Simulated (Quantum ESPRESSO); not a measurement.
# Single-point calculation, with input and output: SiO2 (part 2 of 2)

SiO2 (12 atoms in the cell); Kohn-Sham DFT of a periodic cell, PBE, SSSP 1.3 efficiency PBE, no spin polarisation (Quantum ESPRESSO 7.5); cutoff 748.31 eV, 7×7×7 k-mesh, fermi-dirac of 0.05 eV. The structure derives from a Materials Project entry. The volume is scaled by 0.96.

Geometry of the input (Å; fractional positions):
```
-2.7995  2.7995  5.5837
2.7995  -2.7995  5.5837
2.7995  2.7995  -5.5837
Si 0.8750  0.2636  0.8886
Si 0.0136  0.6250  0.8886
Si 0.7364  0.1250  0.1114
Si 0.3750  0.9864  0.1114
O  0.6337  0.1337  0.5000
O  0.4679  0.9679  0.9358
O  0.0321  0.5321  0.0642
O  0.1163  0.1163  -0.0000
O  0.8837  0.8837  -0.0000
O  0.8663  0.3663  0.5000
O  0.2821  0.7179  0.0000
O  0.7179  0.2821  -0.0000
```

What the program printed, continued
```
   -18.1858 -17.1648 -16.8579 -16.5857 -16.2937 -16.1328 -16.0571 -15.7218
    -7.5013  -6.8369  -5.7061  -4.6531  -4.3487  -3.8935  -3.6939  -3.5099
    -2.4272  -1.8745  -1.3678  -1.1771  -1.0295  -0.8000  -0.6730  -0.5328
    -0.4424  -0.1732   0.1280   0.4557   0.7553   0.9030   1.3020   1.4914
     7.1794   9.4057   9.4603  10.5395  10.6026  10.7178  10.8930  11.1414
    11.5592  12.1753  12.4427

          k = 0.5239 0.0000 0.2627 (  8146 PWs)   bands (ev):

   -18.0113 -17.4428 -16.9767 -16.5104 -16.2875 -16.0127 -15.9493 -15.8138
    -7.4627  -6.5041  -6.1045  -4.7340  -4.2141  -3.9490  -3.6023  -3.5278
    -2.3434  -1.8843  -1.3081  -1.2876  -1.0338  -0.9535  -0.8124  -0.5763
    -0.4035  -0.1802   0.2324   0.4300   0.8599   1.0343   1.1894   1.3207
     8.2017   9.0886   9.6292  10.3626  10.5006  10.8389  10.9513  11.3401
    11.8862  12.0056  12.3404

          k = 0.6986 0.1746 0.2627 (  8136 PWs)   bands (ev):

   -17.9546 -17.4961 -17.0061 -16.5569 -16.2273 -16.0142 -15.9312 -15.8217
    -7.4354  -6.4968  -6.0357  -4.8851  -4.1629  -3.9469  -3.6781  -3.4382
    -2.3252  -1.9470  -1.4563  -1.3150  -0.9722  -0.9434  -0.7269  -0.5238
    -0.3395  -0.1430   0.2275   0.3550   0.7767   1.0035   1.1911   1.3378
     8.5200   9.0923   9.6757  10.3459  10.5088  10.9245  10.9861  11.2674
    11.7997  11.9997  12.2608

          k = 0.8732 0.3493 0.2627 (  8142 PWs)   bands (ev):

   -17.9380 -17.4963 -17.0225 -16.5988 -16.1730 -16.0320 -15.9572 -15.7921
    -7.4323  -6.5657  -5.8143  -5.0689  -4.1390  -3.9381  -3.7299  -3.3821
    -2.3259  -1.9941  -1.5586  -1.3397  -0.9644  -0.8891  -0.6232  -0.4709
    -0.2544  -0.1467   0.2354   0.4051   0.5235   0.9912   1.2180   1.3515
     8.3981   9.6927   9.8824  10.0676  10.3108  10.8306  10.9661  11.3935
    11.4552  12.0017  12.3605

          k = 0.1746-0.3493 0.2627 (  8147 PWs)   bands (ev):

   -18.0652 -17.3604 -16.9458 -16.5751 -16.2414 -16.0556 -15.9942 -15.7636
    -7.5051  -6.6436  -5.8496  -4.8006  -4.2376  -3.9338  -3.7039  -3.4396
    -2.3761  -1.9006  -1.3874  -1.2625  -1.0022  -0.9013  -0.6998  -0.5156
    -0.4184  -0.2004   0.2628   0.4864   0.6324   1.0146   1.2190   1.3928
     7.7843   9.4650   9.9426  10.0967  10.4050  10.7875  10.8454  11.2391
    11.5043  12.1108  12.3824

          k = 0.3493 0.3493 0.1751 (  8145 PWs)   bands (ev):

   -18.0363 -17.3453 -16.9391 -16.6763 -16.1851 -16.1137 -15.9287 -15.7985
    -7.2392  -6.6474  -6.0619  -4.9253  -4.1191  -3.8936  -3.6054  -3.5477
    -2.3512  -2.0115  -1.4614  -1.3952  -0.9583  -0.8890  -0.7087  -0.4106
    -0.2624  -0.1730   0.1477   0.4620   0.5376   1.0253   1.1493   1.4575
     7.9756   9.6977  10.0617  10.3098  10.7078  10.7692  10.8990  11.2878
    11.7125  12.1383  12.4600

          k = 0.5239 0.5239 0.1751 (  8119 PWs)   bands (ev):

   -17.8386 -17.5306 -17.0597 -16.6896 -16.1361 -16.0608 -15.8877 -15.8380
    -7.0081  -6.6019  -5.9579  -5.3910  -3.9773  -3.9058  -3.6322  -3.4825
    -2.2901  -2.1624  -1.7630  -1.4512  -0.8814  -0.8530  -0.6060  -0.3133
    -0.1340   0.0042   0.2193   0.3592   0.4070   0.6357   1.2324   1.4679
     8.8506   9.9024  10.1099  10.4185  10.7736  10.8452  11.3296  11.5418
    11.7022  12.1073  12.2045

          k =-0.0000-0.0000 0.1751 (  8149 PWs)   bands (ev):

   -18.2397 -17.0661 -16.8636 -16.4714 -16.3909 -16.1408 -16.1238 -15.6926
    -7.6162  -6.8955  -5.4700  -4.5965  -4.4881  -3.8895  -3.7709  -3.4616
    -2.4676  -1.8542  -1.3897  -1.1029  -1.0122  -0.6453  -0.6435  -0.6104
    -0.3545  -0.1073   0.0836   0.1473   0.8873   0.9399   1.3007   1.5464
     6.8631   9.2097   9.2821  10.5062  10.5240  10.7021  11.0575  11.2404
    11.6743  11.7917  12.4232

          k = 0.5239 0.3493 0.2627 (  8117 PWs)   bands (ev):

   -17.9061 -17.5149 -16.9524 -16.7189 -16.1529 -16.0400 -15.9042 -15.8385
    -7.1929  -6.5692  -6.0266  -5.1392  -4.0519  -3.9134  -3.5669  -3.5520
    -2.2994  -2.0549  -1.5723  -1.5153  -0.9221  -0.8756  -0.6175  -0.4340
    -0.2080  -0.0255   0.1962   0.2944   0.5577   0.8352   1.2585   1.3981
     8.6854   9.4869   9.9252  10.5032  10.6461  10.8020  11.0760  11.5134
    11.8459  11.9329  12.2050

          k = 0.6986 0.5239 0.2627 (  8116 PWs)   bands (ev):

   -17.7826 -17.6225 -16.9677 -16.7741 -16.1080 -16.0400 -15.9031 -15.8415
    -7.0067  -6.6632  -5.8245  -5.4707  -3.9784  -3.9122  -3.6002  -3.5104
    -2.2527  -2.1552  -1.7158  -1.5765  -0.8879  -0.8516  -0.4932  -0.4076
    -0.0879   0.0572   0.1917   0.3524   0.4002   0.5874   1.3144   1.3978
     9.3269   9.3805  10.0178  10.4761  10.6929  10.8590  11.3283  11.7155
    11.8700  11.9971  12.1422

          k = 0.0000-0.1746 0.2627 (  8153 PWs)   bands (ev):

   -18.1602 -17.2387 -16.9439 -16.4501 -16.3208 -16.1161 -16.0434 -15.7062
    -7.7258  -6.7282  -5.5080  -4.6498  -4.4501  -3.9460  -3.8500  -3.3329
    -2.4401  -1.8533  -1.3272  -1.1334  -1.0203  -0.7677  -0.6740  -0.5931
    -0.4501  -0.1624   0.2411   0.3451   0.7806   0.9546   1.2626   1.4532
     7.2267   9.2752   9.5219  10.2231  10.4803  10.7280  10.8100  11.0948
    11.3480  12.0177  12.2523

          k =-0.0000-0.3493 0.3502 (  8161 PWs)   bands (ev):

   -18.0298 -17.4275 -17.0282 -16.4293 -16.2865 -16.0687 -15.9544 -15.7586
    -7.6922  -6.5700  -5.7189  -4.7243  -4.3420  -3.9743  -3.8502  -3.2845
    -2.3748  -1.8896  -1.3399  -1.1538  -1.0162  -0.8854  -0.7294  -0.5321
    -0.5095  -0.2414   0.3099   0.5363   0.6771   1.0222   1.2084   1.3419
     7.8711   9.2889   9.8486  10.0220  10.1357  10.7652  10.8976  11.0968
    11.4049  12.0216  12.3157

          k = 0.1746-0.1746 0.3502 (  8148 PWs)   bands (ev):

   -18.0641 -17.3878 -17.0268 -16.4299 -16.2539 -16.1242 -15.9592 -15.7254
    -7.7986  -6.6041  -5.4824  -4.7737  -4.3878  -3.9883  -3.9347  -3.2180
    -2.4018  -1.8971  -1.3439  -1.1372  -0.9985  -0.8258  -0.6848  -0.5629
    -0.4758  -0.1467   0.2388   0.4915   0.6774   1.0142   1.2134   1.3590
     7.6286   9.3671   9.6827   9.9983  10.2558  10.6873  10.8096  10.9807
    11.2409  12.0375  12.2333

          k =-0.0000 0.6986-0.1751 (  8125 PWs)   bands (ev):

   -17.9587 -17.4887 -17.0824 -16.4013 -16.2827 -16.0644 -15.8902 -15.8285
    -7.5579  -6.4394  -6.0327  -4.7228  -4.2753  -3.9691  -3.7872  -3.3236
    -2.3153  -1.9554  -1.3830  -1.1903  -0.9843  -0.9380  -0.8248  -0.5460
    -0.4003  -0.1926   0.1775   0.4231   0.9296   1.0683   1.1150   1.2984
     8.4932   8.9666   9.4926  10.1143  10.5672  10.8825  11.0254  11.2392
    11.7616  11.9775  12.3787

          k =-1.0479-0.3493-0.1751 (  8139 PWs)   bands (ev):

   -17.9326 -17.5241 -17.1130 -16.4169 -16.2173 -16.0907 -15.9154 -15.7721
    -7.7105  -6.5097  -5.6269  -4.9075  -4.2795  -3.9874  -3.9161  -3.2034
    -2.3289  -1.9907  -1.4574  -1.1339  -0.9701  -0.9046  -0.6740  -0.5052
    -0.4150  -0.2284   0.3018   0.4528   0.6575   1.0868   1.1444   1.3011
     8.2797   9.3727   9.6243   9.9535  10.1617  10.8203  10.8899  11.0958
    11.3900  11.9771  12.3708

          k =-0.0000 0.5239-0.0876 (  8130 PWs)   bands (ev):

   -18.0554 -17.3048 -17.0885 -16.3916 -16.2912 -16.1609 -15.9115 -15.8068
    -7.3997  -6.4926  -6.2093  -4.6380  -4.2570  -3.9323  -3.7298  -3.4182
    -2.3194  -1.9740  -1.3235  -1.2469  -1.0952  -0.9097  -0.8043  -0.5493
    -0.4293  -0.1062   0.2214   0.4145   0.8236   0.9703   1.2737   1.3339
     7.9644   9.1459   9.8324  10.1355  10.4870  10.8471  11.1119  11.8604
    11.9272  12.0861  12.4055

          k = 0.1746 0.6986-0.0876 (  8132 PWs)   bands (ev):

   -17.9185 -17.4809 -17.1688 -16.4009 -16.2154 -16.1090 -15.8971 -15.8121
    -7.5171  -6.4297  -5.9771  -4.8768  -4.2165  -3.9614  -3.8207  -3.2797
    -2.2784  -2.0748  -1.5042  -1.1706  -0.9684  -0.9352  -0.7658  -0.4856
    -0.3183  -0.1179   0.1607   0.3397   0.8565   0.9739   1.1272   1.3570
     8.6973   9.0780   9.5349  10.0220  10.6190  10.8527  11.1141  11.3743
    11.8056  11.9491  12.3496

          k =-0.8732-0.3493-0.0876 (  8140 PWs)   bands (ev):

   -17.8228 -17.5828 -17.2013 -16.4252 -16.1889 -16.0525 -15.9526 -15.7730
    -7.5684  -6.4901  -5.5311  -5.2657  -4.1567  -3.9642  -3.8783  -3.2252
    -2.2677  -2.1306  -1.6206  -1.1180  -0.9865  -0.9302  -0.6558  -0.4144
    -0.2241  -0.1877   0.2795   0.3762   0.5718   0.9602   1.1352   1.3658
     8.9434   9.3147   9.5211  10.0294  10.2569  10.9133  11.0200  11.2058
    11.6951  11.9598  12.4088

          k =-0.0000 0.3493-0.0000 (  8137 PWs)   bands (ev):

   -18.1764 -17.0706 -17.0120 -16.4721 -16.3121 -16.2315 -15.9888 -15.7504
    -7.2861  -6.8782  -5.9643  -4.5637  -4.3063  -3.8439  -3.7225  -3.5277
    -2.3823  -1.9257  -1.3317  -1.2128  -1.1074  -0.8783  -0.7225  -0.4725
    -0.4721  -0.2246   0.3587   0.4574   0.6528   0.8785   1.3537   1.4597
     7.3014   9.1901   9.7933  10.4638  10.4662  10.7704  11.2104  11.4934
    11.8955  12.2708  12.7119

          k = 0.1746 0.5239-0.0000 (  8130 PWs)   bands (ev):

   -18.0353 -17.2576 -17.1654 -16.4360 -16.2230 -16.1920 -15.8944 -15.8143
    -7.3249  -6.4503  -6.2588  -4.7689  -4.1800  -3.9188  -3.7430  -3.4017
    -2.3161  -2.0486  -1.4279  -1.2466  -1.0409  -0.9064  -0.7806  -0.5022
    -0.3650  -0.0530   0.2293   0.3174   0.7391   1.0263   1.1404   1.4297
     8.0439   9.3049   9.9947  10.1140  10.5577  10.8690  11.1640  11.7392
    12.0302  12.1520  12.2067

          k = 0.3493 0.6986-0.0000 (  8122 PWs)   bands (ev):

   -17.8553 -17.4694 -17.2459 -16.4563 -16.2082 -16.0568 -15.9397 -15.7894
    -7.3401  -6.4677  -5.8539  -5.2422  -4.0811  -3.9312  -3.7743  -3.3225
    -2.2696  -2.1879  -1.6903  -1.1711  -0.9702  -0.9123  -0.7103  -0.4056
    -0.1491   0.0001   0.1687   0.2684   0.6834   0.7750   1.1305   1.4520
     8.8608   9.5501   9.7653  10.0511  10.6416  11.0665  11.1154  11.5274
    11.8292  11.9914  12.2249

          k = 0.0000 0.0000 0.3502 (  8149 PWs)   bands (ev):

   -18.1115 -17.3483 -17.0061 -16.3588 -16.2957 -16.1808 -15.9603 -15.6923
    -7.9403  -6.6259  -5.2190  -4.6820  -4.5631  -4.0640  -3.9935  -3.1461
    -2.4380  -1.8926  -1.2626  -1.0903  -0.9968  -0.8797  -0.7001  -0.5539
    -0.3077  -0.0878   0.1970   0.2711   0.8395   1.0090   1.1863   1.3888
     7.3380   9.1154   9.5645   9.8755  10.4439  10.7961  10.8080  10.8304
    11.1000  11.9699  12.0833

          k =-0.0000-0.1746 0.4378 (  8150 PWs)   bands (ev):

   -17.9981 -17.5035 -17.0754 -16.3342 -16.2553 -16.1730 -15.8862 -15.7220
    -7.9814  -6.5271  -5.2489  -4.7063  -4.5304  -4.1525  -4.0192  -3.0591
    -2.3745  -1.9746  -1.2571  -1.0863  -1.0273  -0.8236  -0.7385  -0.5434
    -0.3925  -0.1770   0.3086   0.4560   0.7131   1.0480   1.1608   1.2968
     7.7779   9.0439   9.7114   9.8044  10.1644  10.5966  10.8286  10.9089
    11.1008  11.8249  12.3513

          k =-0.0000 0.8732-0.0876 (  8154 PWs)   bands (ev):

   -17.8835 -17.5949 -17.1543 -16.2937 -16.2491 -16.1468 -15.8577 -15.7857
    -7.8455  -6.4615  -5.5617  -4.6946  -4.4692  -4.0362  -4.0085  -3.0948
    -2.2800  -2.0720  -1.3627  -1.0735  -0.9731  -0.8977  -0.6417  -0.5090
    -0.4894  -0.3138   0.2832   0.5058   0.7645   1.0885   1.1134   1.2714
     8.3993   9.0328   9.4763   9.8261  10.2205  10.7811  10.8379  11.1234
    11.2934  11.8033  12.6269

          k =-1.0479-0.1746-0.0876 (  8143 PWs)   bands (ev):

   -17.8756 -17.6328 -17.1338 -16.3217 -16.2060 -16.1794 -15.8478 -15.7515
    -7.9745  -6.4749  -5.1996  -4.9143  -4.3971  -4.1990  -4.0288  -3.0189
    -2.2940  -2.0881  -1.3428  -1.1099  -0.8698  -0.8390  -0.7503  -0.5657
    -0.3782  -0.2212   0.3508   0.5404   0.6061   1.0776   1.1541   1.2321
     8.2307   8.8831   9.8044   9.8334   9.8963  10.6580  10.7857  10.9435
    11.2007  11.7442  12.6199

          k =-0.0000 0.6986 0.0000 (  8122 PWs)   bands (ev):

   -17.9395 -17.4644 -17.1864 -16.2853 -16.2213 -16.2040 -15.8527 -15.8400
    -7.6029  -6.3923  -6.0159  -4.6448  -4.3776  -3.9783  -3.8628  -3.2306
    -2.2532  -2.0798  -1.3929  -1.1796  -0.9200  -0.8868  -0.8711  -0.4735
    -0.4629  -0.1403   0.1090   0.4155   0.9685   1.0669   1.0802   1.2989
     8.5545   9.0496   9.3691   9.9146  10.6952  10.7035  11.1836  11.3254
    11.7354  11.9244  12.6373

          k = 0.1746 0.8732 0.0000 (  8139 PWs)   bands (ev):

   -17.8228 -17.6327 -17.1930 -16.3285 -16.1942 -16.1418 -15.8850 -15.7753
    -7.7896  -6.4584  -5.5003  -4.9618  -4.3076  -4.0209  -4.0020  -3.1054
    -2.2216  -2.1618  -1.4690  -1.0764  -0.9609  -0.8625  -0.6875  -0.4847
    -0.3528  -0.3044   0.3163   0.4248   0.7047   1.0743   1.1041   1.2881
     8.7695   8.9704   9.4109   9.8826  10.2223  10.7757  10.9160  11.0708
    11.4817  11.8068  12.7874

          k =-0.0000-0.0000 0.5254 (  8149 PWs)   bands (ev):

   -17.9079 -17.6448 -17.0821 -16.3102 -16.2482 -16.1925 -15.8136 -15.7259
    -8.1302  -6.4727  -4.8551  -4.7202  -4.6402  -4.4473  -4.0552  -2.9336
    -2.3150  -2.0940  -1.1281  -1.0486  -1.0189  -1.0018  -0.7579  -0.4908
    -0.2067  -0.1605   0.3222   0.3603   0.7903   1.0825   1.1162   1.2038
     7.9703   8.6431   9.6619   9.6874  10.2105  10.5030  10.7616  10.9119
    10.9690  11.6414  12.5820

          k =-0.0000 1.0479-0.0000 (  8138 PWs)   bands (ev):

   -17.7956 -17.7449 -17.1215 -16.2808 -16.2508 -16.1820 -15.7874 -15.7703
    -8.0763  -6.4538  -5.0850  -4.6719  -4.6166  -4.3310  -4.0504  -2.9484
    -2.2130  -2.1962  -1.2408  -1.0558  -1.0116  -0.8126  -0.7856  -0.4938
    -0.3478  -0.2260   0.3491   0.5148   0.6777   1.0831   1.1336   1.2006
     8.3871   8.4742   9.6882   9.8195   9.9623  10.5765  10.7887  10.9392
    11.0816  11.6348  12.9218

     the Fermi energy is     5.3705 ev

!    total energy              =    -380.17301573 Ry
     estimated scf accuracy    <          7.3E-10 Ry
     smearing contrib. (-TS)   =      -0.00000000 Ry
     internal energy E=F+TS    =    -380.17301573 Ry

     The total energy is F=E-TS. E is the sum of the following terms:
     one-electron contribution =    -198.82507229 Ry
     hartree contribution      =     131.60500292 Ry
     xc contribution           =     -86.01623423 Ry
     ewald contribution        =    -150.96882164 Ry
     one-center paw contrib.   =     -75.96789049 Ry

     convergence has been achieved in  11 iterations

     Forces acting on atoms (cartesian axes, Ry/au):

     atom    1 type  1   force =     0.00532603    0.00000000    0.00000000
     atom    2 type  1   force =     0.00000000    0.00532603   -0.00000000
     atom    3 type  1   force =    -0.00000000   -0.00532603   -0.00000000
     atom    4 type  1   force =    -0.00532603   -0.00000000   -0.00000000
     atom    5 type  2   force =    -0.00000000    0.00000000    0.00338195
     atom    6 type  2   force =    -0.01762436   -0.01762436    0.00000000
     atom    7 type  2   force =     0.01762436    0.01762436    0.00000000
     atom    8 type  2   force =    -0.00000000   -0.00000000   -0.00338195
     atom    9 type  2   force =     0.00000000   -0.00000000    0.00338195
     atom   10 type  2   force =    -0.00000000   -0.00000000   -0.00338195
     atom   11 type  2   force =    -0.01762436    0.01762436    0.00000000
     atom   12 type  2   force =     0.01762436   -0.01762436   -0.00000000

     Total force =     0.051421     Total SCF correction =     0.000064

     Computing stress (Cartesian axis) and pressure

          total   stress  (Ry/bohr**3)                   (kbar)     P=       72.22
   0.00046191  -0.00000000  -0.00000000           67.95       -0.00       -0.00
  -0.00000000   0.00046191  -0.00000000           -0.00       67.95       -0.00
  -0.00000000  -0.00000000   0.00054895           -0.00       -0.00       80.75

=------------------------------------------------------------------------------=
   JOB DONE.
=------------------------------------------------------------------------------=
```

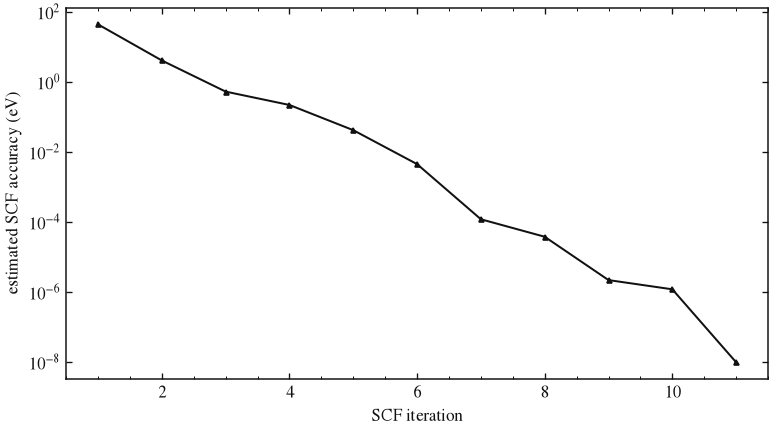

Fig. 1: Convergence of the self-consistent field: estimated SCF accuracy against the iteration. The field takes 11 iterations in all.

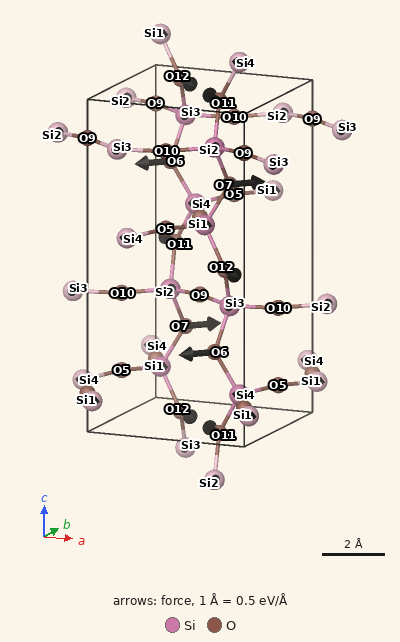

Fig. 2: Forces on the atoms as black arrows (ball-and-stick view of the cell 2 times as large as that of the calculation, set on its symmetry axes, seen slightly off an axis; neighbours outside the cell are drawn fainter; atoms are numbered from 1 in the order of the input). The largest act on O6, O7, O11, O12 (0.64 eV/Å). The geometry is not a stationary point of this energy.

Summary

```json
{"quantity": "outcome", "value": "converged"}
{"quantity": "space group (tolerance 0.01 Å)", "value": "I4₁22 (98)"}
{"quantity": "electrons treated", "value": "64"}
{"quantity": "free energy", "value": "−5172.5174 eV"}
{"quantity": "Fermi energy", "value": "5.370 eV"}
{"quantity": "gap on the k-point mesh", "value": "5.07 eV"}
{"quantity": "pressure", "value": "7.22 GPa"}
{"quantity": "largest force (length of the vector)", "value": "0.641 eV/Å"}
{"quantity": "wall time", "value": "4 min (CPU time 7.9 min)"}
{"quantity": "peak memory", "value": "1.1 GiB"}
```

Notes

The cell is under a pressure of 7.2 GPa at this level, so it is not at its volume of zero pressure.

Hardware used: 2 MPI ranks of Arm Neoverse V1. The host was shared with other jobs.
